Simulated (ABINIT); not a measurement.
## Run report: NdH$_{2}$, geometry relaxation (part 1 of 3)

The run: geometry relaxation of NdH$_{2}$ (3 atoms in the cell). Method and program: Kohn-Sham DFT of a periodic cell, PBEsol, DFT+U, unnamed-code PAW PBE default generated set, frozen core, spin-polarised (ABINIT 10.8.3).

The structure derives from an entry of the Crystallography Open Database.

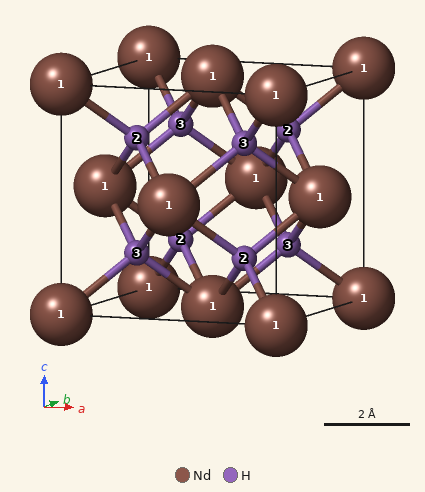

The input geometry (ball-and-stick view of the cell 4 times as large as that of the calculation, set on its symmetry axes, seen slightly off an axis; atoms are numbered from 1 in the order of the input). An atom can appear more than once, as a periodic image.

Summary

- outcome: converged
- space group (tolerance 0.01 Å): Fm-3m (225)
- electrons treated: 16
- free energy: −1604.9977 eV
- Fermi energy: 4.803 eV
- gap on the k-point mesh: none (metallic)
- net moment of the cell: 3.05 μB
- pressure: 0.00 GPa
- final volume: 39.78 Å³
- largest force (length of the vector) at the end: under 0.001 eV/Å
- final cell: a = 3.832 Å, b = 3.832 Å, c = 3.832 Å, α = 60.00°, β = 60.00°, γ = 60.00°
- hardware: 1 thread of Arm Neoverse V2, 24 GiB of memory available, shared host
- wall time: 7.2 min
- peak memory: 0.36 GiB

Notes

DFT+U on an f shell has many self-consistent states, and spin–orbit coupling is left out here.

The input
```
# Pseudopotentials
pp_dirpath "./"
pseudos "Nd.GGA_PBE-dft.xml, H.GGA_PBE-dft.xml"

# Structure
acell 3*1.0 Angstrom
rprim
     0.0000000000     2.7350000000     2.7350000000
     2.7350000000     0.0000000000     2.7350000000
     2.7350000000     2.7350000000     0.0000000000
ntypat 2
znucl 60 1
natom 3
typat 1 2 2
chkprim 0
chksymtnons 0
tolsym 1.0e-6
xred
            0.0            0.0            0.0
            3/4            3/4            3/4
            1/4            1/4            1/4

# Plane-wave basis
ecut 15.4
pawecutdg 30.8
pawxcdev 0
ecutsm 0.5

# k points
kptopt 1
ngkpt 6 6 6
nshiftk 1
shiftk 0.0 0.0 0.0

# Exchange and correlation
ixc -116133

# Bands and occupations
nband 16
occopt 3
tsmear 0.05 eV

# Spin
nsppol 2
spinat
     0.0000000000     0.0000000000     3.0000000000
     0.0000000000     0.0000000000     0.0000000000
     0.0000000000     0.0000000000     0.0000000000

# DFT+U
usepawu 1
lpawu 3 -1
upawu 7.0 0.0 eV
jpawu 0.5 0.0 eV

# SCF cycle
nstep 80
tolvrs 1.0e-10

# Output
iomode 3
prteig 0
prtebands 0
prtwf 0
prtden 0

# Relaxation
ionmov 2
optcell 2
ntime 50
tolmxf 2.0e-5
dilatmx 1.08
```

Launched with:
```bash
abinit run.abi > log 2>&1
```

Log
```
.Version 10.8.3 of ABINIT
 Symmetries : space group Fm -3 m (#225); Bravais cF (face-center cubic)
================================================================================
 Values of the parameters that define the memory need of the present run
     intxc =       0    ionmov =       2      iscf =      17    lmnmax =      40
     lnmax =      10     mgfft =      30  mpssoang =       4    mqgrid =    3001
     natom =       3  nloc_mem =       2    nspden =       2   nspinor =       1
    nsppol =       2      nsym =      48    n1xccc =       1    ntypat =       2
    occopt =       3   xclevel =       2
       mpw =        1018          nfft =       27000          nkpt =          16
 PAW method is used; the additional fine FFT grid is defined by:
   mgfftf=        40    nfftf =     64000
================================================================================
================================================================================

--------------------------------------------------------------------------------
------------- Echo of variables that govern the present computation ------------
--------------------------------------------------------------------------------
 -outvars: echo values of preprocessed input variables --------
            acell      1.8897261259E+00  1.8897261259E+00  1.8897261259E+00 Bohr
              amu      1.44240000E+02  1.00794000E+00
          chkprim           0
      chksymtnons           0
          dilatmx      1.08000000E+00
             ecut      1.54000000E+01 Hartree
           ecutsm      5.00000000E-01 Hartree
           ionmov           2
              ixc     -116133
            jpawu      1.83746611E-02  0.00000000E+00 Hartree
         kptrlatt        6    0    0      0    6    0      0    0    6
          kptrlen      4.38553364E+01
            lpawu           3      -1
            natom           3
            nband          16
            ngfft          30      30      30
          ngfftdg          40      40      40
             nkpt          16
           nspden           2
           nsppol           2
            nstep          80
             nsym          48
            ntime          50
           ntypat           2
           occopt           3
          optcell           2
        pawecutdg      3.08000000E+01 Hartree
         pawxcdev           0
           prtden           0
        prtebands           0
           prteig           0
            prtwf           0
            rprim      0.0000000000E+00  2.7350000000E+00  2.7350000000E+00
                       2.7350000000E+00  0.0000000000E+00  2.7350000000E+00
                       2.7350000000E+00  2.7350000000E+00  0.0000000000E+00
          spgroup         225
           spinat      0.0000000000E+00  0.0000000000E+00  3.0000000000E+00
                       0.0000000000E+00  0.0000000000E+00  0.0000000000E+00
                       0.0000000000E+00  0.0000000000E+00  0.0000000000E+00
           tolmxf      2.00000000E-05
           tolsym      1.00000000E-06
           tolvrs      1.00000000E-10
           tsmear      1.83746611E-03 Hartree
            typat      1  2  2
            upawu      2.57245255E-01  0.00000000E+00 Hartree
          usepawu           1
           useylm           1
           xangst      0.0000000000E+00  0.0000000000E+00  0.0000000000E+00
                       4.1025000000E+00  4.1025000000E+00  4.1025000000E+00
                       1.3675000000E+00  1.3675000000E+00  1.3675000000E+00
            xcart      0.0000000000E+00  0.0000000000E+00  0.0000000000E+00
                       7.7526014315E+00  7.7526014315E+00  7.7526014315E+00
                       2.5842004772E+00  2.5842004772E+00  2.5842004772E+00
             xred      0.0000000000E+00  0.0000000000E+00  0.0000000000E+00
                       7.5000000000E-01  7.5000000000E-01  7.5000000000E-01
                       2.5000000000E-01  2.5000000000E-01  2.5000000000E-01
            znucl       60.00000    1.00000

================================================================================

 chkinp: Checking input parameters for consistency.

================================================================================
== DATASET  1 ==================================================================

--- !DatasetInfo
iteration_state: {dtset: 1, }
dimensions: {natom: 3, nkpt: 16, mband: 16, nsppol: 2, nspinor: 1, nspden: 2, mpw: 1018, }
cutoff_energies: {ecut:  15.4, pawecutdg:  30.8, }
electrons: {nelect:   1.60000000E+01, charge:   0.00000000E+00, occopt:   3.00000000E+00, tsmear:   1.83746611E-03, }
meta: {optdriver: 0, ionmov: 2, optcell: 2, iscf: 17, paral_kgb: 0, }
...

 Real(R)+Recip(G) space primitive vectors, cartesian coordinates (Bohr,Bohr^-1):
 R(1)=  0.0000000  5.1684010  5.1684010  G(1)= -0.0967417  0.0967417  0.0967417
 R(2)=  5.1684010  0.0000000  5.1684010  G(2)=  0.0967417 -0.0967417  0.0967417
 R(3)=  5.1684010  5.1684010  0.0000000  G(3)=  0.0967417  0.0967417 -0.0967417
 Unit cell volume ucvol=  2.7612046E+02 bohr^3
 Angles (23,13,12)=  6.00000000E+01  6.00000000E+01  6.00000000E+01 degrees

 Coarse grid specifications (used for wave-functions):

 getcut: wavevector=  0.0000  0.0000  0.0000  ngfft=  30  30  30
         ecut(hartree)=     17.963   => boxcut(ratio)=   2.15369

 Fine grid specifications (used for densities):

 getcut: wavevector=  0.0000  0.0000  0.0000  ngfft=  40  40  40
         ecut(hartree)=     35.925   => boxcut(ratio)=   2.02826

--- Pseudopotential description ------------------------------------------------
- pspini: atom type   1  psp file is ./Nd.GGA_PBE-dft.xml
 Pseudopotential format is: paw10
 basis_size (lnmax)= 10 (lmn_size= 40), orbitals=   0   0   0   1   1   2   2   3   3   3
 Spheres core radius: rc_sph= 2.63805767
 Shapefunction is NUMERIC type: directly read from atomic data file
 Radius for shape functions =  2.63805767
 Compensation charge density is not taken into account in XC energy/potential

- pspini: atom type   2  psp file is ./H.GGA_PBE-dft.xml
 Pseudopotential format is: paw10
 basis_size (lnmax)=  3 (lmn_size=  5), orbitals=   0   0   1
 Spheres core radius: rc_sph= 1.25477815
 Shapefunction is NUMERIC type: directly read from atomic data file
 Radius for shape functions =  1.25477815
 Compensation charge density is not taken into account in XC energy/potential

   9.08978147E+02                                ecore*ucvol(ha*bohr**3)
--------------------------------------------------------------------------------

 ******************************************
 DFT+U Method used: FLL
 ******************************************

================================================================================

=== [ionmov= 2] Broyden-Fletcher-Goldfarb-Shanno method (forces)
================================================================================

--- Iteration: ( 1/50) Internal Cycle: (1/1)
--------------------------------------------------------------------------------

---SELF-CONSISTENT-FIELD CONVERGENCE--------------------------------------------

--- !BeginCycle
iteration_state: {dtset: 1, itime: 1, icycle: 1, }
solver: {iscf: 17, nstep: 80, nline: 4, wfoptalg: 10, }
tolerances: {tolvrs: 1.00E-10, }
...

     iter   Etot(hartree)      deltaE(h)  residm     nres2   difmagsph maxmagsph
 ETOT  1  -18.782950362862    -1.878E+01 4.014E+00 1.245E+02 2.750E+00 2.750E+00
 ETOT  2  -59.329701148726    -4.055E+01 6.040E-01 8.563E+02 4.215E+00 6.965E+00
 ETOT  3  -59.081686940813     2.480E-01 1.637E-01 7.628E+02 2.744E-02 6.938E+00
 ETOT  4  -58.736272474936     3.454E-01 9.233E-01 7.837E+02 5.374E+00 1.564E+00
 ETOT  5  -58.830915985328    -9.464E-02 1.237E+00 2.022E+02 6.449E-01 2.209E+00
 ETOT  6  -58.825383808779     5.532E-03 1.079E-01 2.132E+01 9.479E-01 3.156E+00
 ETOT  7  -58.969040390505    -1.437E-01 1.767E-01 3.472E+01 4.923E-02 3.107E+00
 ETOT  8  -59.011408390656    -4.237E-02 6.282E-01 3.044E+01 4.361E-02 3.064E+00
 ETOT  9  -58.980576890821     3.083E-02 5.917E-02 1.221E+01 3.118E-02 3.032E+00
 ETOT 10  -58.978399332125     2.178E-03 2.209E-02 8.161E+00 1.712E-03 3.031E+00
 ETOT 11  -58.978137435480     2.619E-04 9.607E-03 6.866E+00 2.379E-03 3.028E+00
 ETOT 12  -58.982215995780    -4.079E-03 1.512E-01 4.529E-01 6.281E-03 3.022E+00
 ETOT 13  -58.982339385912    -1.234E-04 6.638E-02 3.894E-02 3.617E-03 3.018E+00
 ETOT 14  -58.982302771746     3.661E-05 1.224E-02 2.089E-04 2.827E-04 3.018E+00
 ETOT 15  -58.982308344588    -5.573E-06 1.291E-02 1.029E-03 9.070E-04 3.017E+00
 ETOT 16  -58.982307861033     4.836E-07 2.420E-03 2.280E-05 1.429E-03 3.016E+00
 ETOT 17  -58.982308123836    -2.628E-07 1.248E-02 6.714E-06 4.393E-04 3.015E+00
 ETOT 18  -58.982308181149    -5.731E-08 1.883E-02 1.699E-06 2.090E-04 3.015E+00
 ETOT 19  -58.982308184660    -3.511E-09 2.357E-02 1.223E-07 8.252E-05 3.015E+00
 ETOT 20  -58.982308184632     2.846E-11 1.156E-02 5.591E-09 6.355E-07 3.015E+00
 ETOT 21  -58.982308184752    -1.205E-10 8.832E-03 1.385E-09 1.014E-05 3.015E+00
 ETOT 22  -58.982308184760    -7.411E-12 2.676E-03 3.749E-10 2.560E-06 3.015E+00
 ETOT 23  -58.982308184760    -1.705E-13 2.788E-03 1.415E-11 4.870E-07 3.015E+00

 At SCF step   23       nres2   =  1.42E-11 < tolvrs=  1.00E-10 =>converged.

 Cartesian components of stress tensor (hartree/bohr^3)
  sigma(1 1)=  6.89096592E-05  sigma(3 2)=  0.00000000E+00
  sigma(2 2)=  6.89096592E-05  sigma(3 1)=  0.00000000E+00
  sigma(3 3)=  6.89096592E-05  sigma(2 1)=  0.00000000E+00

--- !ResultsGS
iteration_state: {dtset: 1, itime: 1, icycle: 1, }
comment   : Summary of ground state results
lattice_vectors:
- [  0.0000000,   5.1684010,   5.1684010, ]
- [  5.1684010,   0.0000000,   5.1684010, ]
- [  5.1684010,   5.1684010,   0.0000000, ]
lattice_lengths: [   7.30922,    7.30922,    7.30922, ]
lattice_angles: [ 60.000,  60.000,  60.000, ] # degrees, (23, 13, 12)
lattice_volume:   2.7612046E+02
convergence: {deltae: -1.705E-13, res2:  1.415E-11, residm:  2.788E-03, diffor: null, }
etotal    :  -5.89823082E+01
entropy   :   0.00000000E+00
fermie    :   1.70201171E-01
cartesian_stress_tensor: # hartree/bohr^3
- [  6.89096592E-05,   0.00000000E+00,   0.00000000E+00, ]
- [  0.00000000E+00,   6.89096592E-05,   0.00000000E+00, ]
- [  0.00000000E+00,   0.00000000E+00,   6.89096592E-05, ]
pressure_GPa:  -2.0274E+00
xred      :
- [  0.0000E+00,   0.0000E+00,   0.0000E+00, Nd]
- [  7.5000E-01,   7.5000E-01,   7.5000E-01,  H]
- [  2.5000E-01,   2.5000E-01,   2.5000E-01,  H]
cartesian_forces: # hartree/bohr
- [ -0.00000000E+00,  -0.00000000E+00,  -0.00000000E+00, ]
- [ -0.00000000E+00,  -0.00000000E+00,  -0.00000000E+00, ]
- [ -0.00000000E+00,  -0.00000000E+00,  -0.00000000E+00, ]
force_length_stats: {min:   0.00000000E+00, max:   0.00000000E+00, mean:   0.00000000E+00, }
...

 Integrated electronic and magnetization densities in atomic spheres:
 ------------------------------------------------------------------------------------------------------------
 Radius=ratsph(iatom), smearing ratsm=  0.0000. Diff(up-dn)=approximate z local magnetic moment.
    Atom    Radius    up_density   dn_density  Total(up+dn)  Diff(up-dn)
    1 Nd   2.63806     7.226724     4.211540     11.438264     3.015185
    2  H   1.25478     0.331830     0.341322      0.673151    -0.009492
    3  H   1.25478     0.331830     0.341322      0.673151    -0.009492
 ------------------------------------------------------------------------------------------------------------
  Sum:                 7.890383     4.894183     12.784566     2.996200
 Total magnetization (from the atomic spheres):                2.996200
 Total magnetization (exact up - dn):                          3.057499

 ---------- DFT+U DATA ---------------------------------------------------

 ====== For Atom     1, occupations for correlated orbitals. lpawu =   3

 Atom   1. Occ. for lpawu and for spin  1 =   2.98550
 Atom   1. Occ. for lpawu and for spin  2 =   0.03012
 => On atom   1,  local Mag. for lpawu is       -2.955384

 == Occupation matrix for correlated orbitals:

 Occupation matrix for spin  1
     0.37326    0.00000   -0.47245    0.00000    0.00000    0.00000    0.00000
     0.00000    0.01404    0.00000    0.00000    0.00000    0.00000    0.00000
    -0.47245    0.00000    0.61723    0.00000    0.00000    0.00000    0.00000
     0.00000    0.00000    0.00000    0.00729    0.00000    0.00000    0.00000
     0.00000    0.00000    0.00000    0.00000    0.61723    0.00000    0.47245
     0.00000    0.00000    0.00000    0.00000    0.00000    0.98319    0.00000
     0.00000    0.00000    0.00000    0.00000    0.47245    0.00000    0.37326
```
